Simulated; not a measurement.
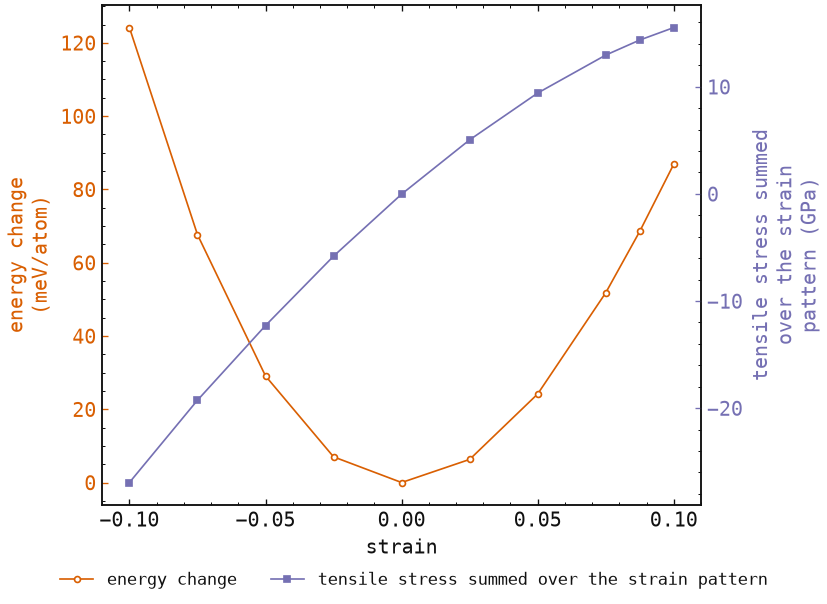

The picture above shows the energy change and tensile stress summed over the strain pattern against strain for Al₂Cu, space group Fm-3m (No. 225).

Starting cell:
```yaml
crystal:
  lattice:
    - [-2.02736, 2.02736, 2.86699]
    - [2.02736, -2.02736, 2.86699]
    - [2.02736, 2.02736, -2.86699]
  atoms:
    - { symbol: Al, position: [0.75000, 0.25000, 0.50000] }
    - { symbol: Al, position: [0.25000, 0.75000, 0.50000] }
    - { symbol: Cu, position: [0.50000, 0.50000, 0.00000] }
```

Computed with an electronic-structure code: homogeneous strain of a crystal along one Voigt pattern with engineering shear, fractional coordinates fixed, by plane-wave density functional theory with PAW datasets, free energies less that of the undisturbed cell; scalar-relativistic. Level: r2SCAN, no spin polarisation.

- wave cutoff: 500 eV
- k mesh: 16×16×16
- occupations: Gaussian
- smearing width: 0.15 eV
- k shift: (0, 0, 0) (mesh steps)
- start: relaxed
- strain pattern: (0, 1, 0, 0, 0, 0) (xx yy zz yz xz xy with engineering shear)

**Does the undistorted structure sit at the bottom of the curve?**

Yes: the energy rises on both sides of the starting structure, which is therefore a minimum along this path.

**Read off the course of the tensile stress summed over the strain pattern.**

It rises from −26.9 GPa at strain −0.1000 to 15.5 GPa at 0.1000, and changes sign near 0.000.

Timing: 10 of the runs behind this (r2SCAN single point; inputs of 3 atoms) took 30 to 49 s of wall time each (median 43 s), on one thread of Intel Xeon at 2.7 GHz. Launch command: `dft run input.yaml --threads 1 --pin off --max-ram 2560MiB --backend cpu --events-out ev --progress --plain --runs-dir out`. The hosts were shared, and the program was a development build.
